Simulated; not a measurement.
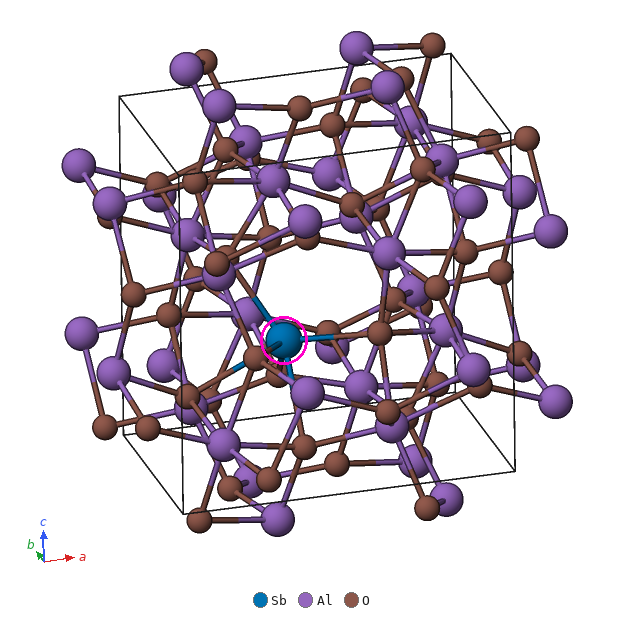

View slightly off an axis, drawn as a ball-and-stick model. Lines trace the edges of the simulation cell. The first bonded neighbours in the surrounding cells are also shown.

Bonding distances used: Al–O up to 2.30 Å, O–Sb up to 2.67 Å (cut-off distances).

The composition is Al$_{15}$SbO$_{24}$.

What is the coordination of Al?

Answer. Six O in a distorted octahedral arrangement. Some metal-metal contacts may not be counted.

What is the environment of the ringed atom?

Answer. It is the only antimony atom in the cell, bonded to six O.

In how many dimensions do the bonds extend?

Answer. The bonds build a three-dimensional framework.

How highly coordinated are the atoms?

Answer. By the bonds in the drawing, the coordination numbers are O 4. Some metal-metal contacts may not be counted.

It goes back to a structure as deposited in the Crystallography Open Database, repeated into a supercell with a point defect put in. The atoms were relaxed in a fixed cell with DFT, PBE, plane-wave PAW, scalar-relativistic.

At this level of theory the cell isn't at rest (compressed, at 18 GPa), so its distances can differ from those at equilibrium, the more so the softer the solid.

Cost: the run behind this (40 atoms in its input) needed 3.5 min of wall time on one thread of Arm Neoverse V1, with a peak memory of 0.8 GiB. Launch command: `dft run input.yaml --threads 1 --pin off --max-ram 3072MiB --backend cpu --events-out ev --progress --plain --runs-dir out`. The host was shared, and the program was a development build.
